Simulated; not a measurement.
GeS

The calculation's input:

```
crystal:
  lattice:
    - [0.0, 7.3296401267, -4.458243744]
    - [0.0, -7.3296401267, -4.458243744]
    - [-10.7854111416, 0.0, 0.0]
  atoms:
    - { symbol: Ge, position: [0.1302420134, 0.5052420134, 0.1259667815] }
    - { symbol: Ge, position: [0.3802420134, 0.2552420134, 0.1259667815] }
    - { symbol: Ge, position: [0.8802420134, 0.7552420134, 0.1259667815] }
    - { symbol: Ge, position: [0.6302420134, 0.0052420134, 0.1259667815] }
    - { symbol: Ge, position: [0.1197579866, 0.2447579866, 0.8740332185] }
    - { symbol: Ge, position: [0.3697579866, 0.9947579866, 0.8740332185] }
    - { symbol: Ge, position: [0.8697579866, 0.4947579866, 0.8740332185] }
    - { symbol: Ge, position: [0.6197579866, 0.7447579866, 0.8740332185] }
    - { symbol: Ge, position: [0.0052420134, 0.1302420134, 0.3740332185] }
    - { symbol: Ge, position: [0.2552420134, 0.8802420134, 0.3740332185] }
    - { symbol: Ge, position: [0.7552420134, 0.3802420134, 0.3740332185] }
    - { symbol: Ge, position: [0.5052420134, 0.6302420134, 0.3740332185] }
    - { symbol: Ge, position: [0.2447579866, 0.6197579866, 0.6259667815] }
    - { symbol: Ge, position: [0.4947579866, 0.3697579866, 0.6259667815] }
    - { symbol: Ge, position: [0.9947579866, 0.8697579866, 0.6259667815] }
    - { symbol: Ge, position: [0.7447579866, 0.1197579866, 0.6259667815] }
    - { symbol: S, position: [0.0612165686, 0.4362165686, 0.3470718634] }
    - { symbol: S, position: [0.3112165686, 0.1862165686, 0.3470718634] }
    - { symbol: S, position: [0.8112165686, 0.6862165686, 0.3470718634] }
    - { symbol: S, position: [0.5612165686, 0.9362165686, 0.3470718634] }
    - { symbol: S, position: [0.1887834314, 0.3137834314, 0.6529281366] }
    - { symbol: S, position: [0.4387834314, 0.0637834314, 0.6529281366] }
    - { symbol: S, position: [0.9387834314, 0.5637834314, 0.6529281366] }
    - { symbol: S, position: [0.6887834314, 0.8137834314, 0.6529281366] }
    - { symbol: S, position: [0.4362165686, 0.5612165686, 0.1529281366] }
    - { symbol: S, position: [0.6862165686, 0.3112165686, 0.1529281366] }
    - { symbol: S, position: [0.1862165686, 0.8112165686, 0.1529281366] }
    - { symbol: S, position: [0.9362165686, 0.0612165686, 0.1529281366] }
    - { symbol: S, position: [0.8137834314, 0.1887834314, 0.8470718634] }
    - { symbol: S, position: [0.0637834314, 0.9387834314, 0.8470718634] }
    - { symbol: S, position: [0.5637834314, 0.4387834314, 0.8470718634] }
    - { symbol: S, position: [0.3137834314, 0.6887834314, 0.8470718634] }
basis:
  ecutwfc: 420
  xc_grid: 2
kpoints:
  mp_grid: { grid: [2, 2, 2], shift: [0.5, 0.5, 0.5] }
hamiltonian:
  xc: pbe
scf:
  occupations: { method: gaussian, width: 0.01 }
output:
  forces: true
  stress: true
  eigenvalues: true
  write_density: true
  write_potential: true
  elf: true
  volumetric_format: npy
```

Command:

```sh
dft run input.yaml --threads 4 --pin off --max-ram 10240MiB --backend cpu --events-out ev --progress --plain --runs-dir out
```

Space group Pnma; a structure from a database of computed crystals, not necessarily the ambient phase.

Method: DFT PBE, scalar-relativistic, plane waves, PAW.

> What can the converged valence pseudo-density and electron localisation function tell about the bonding?

Ge–S (2.46 Å): ρ is about 0.48 e/Å³ halfway; the ELF peaks at about 0.90 in the valence shell of S, 0.8 Å from its nucleus, and is about 0.65 at the midpoint.

> Metal or insulator at this level of theory?

It is gapped, with a Kohn–Sham gap of 1.5 eV on the k-point mesh, an upper bound to the gap of this method.

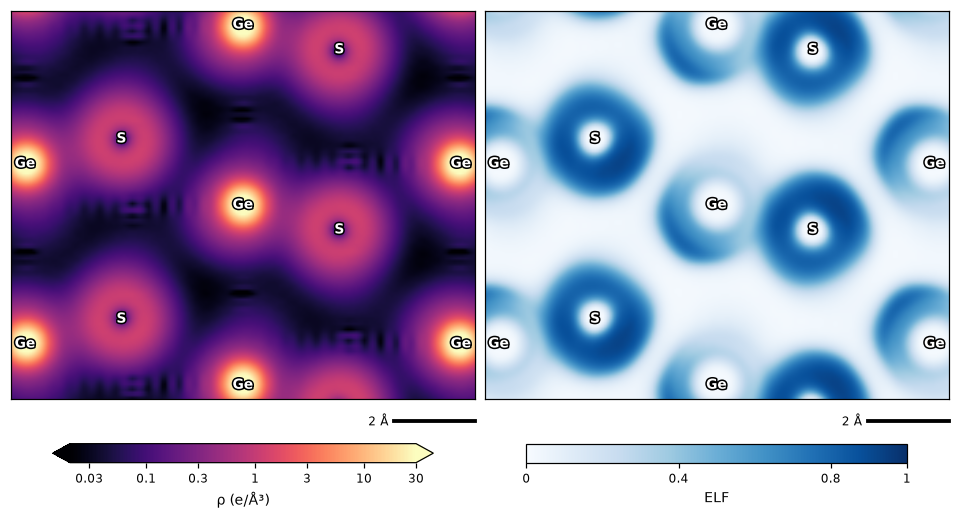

Computed valence pseudo-density and electron localisation function on the (11̄0) plane of the calculation cell, in this order. 

The density is the valence pseudo-density of a PAW calculation; it isn't the true density close to the nuclei.

A run of the PBE single point behind this (32 atoms in its input) took 7.3 s on 4 threads of Arm Neoverse V1, with a peak memory of 1.5 GiB. The host was shared, and the program was a development build.
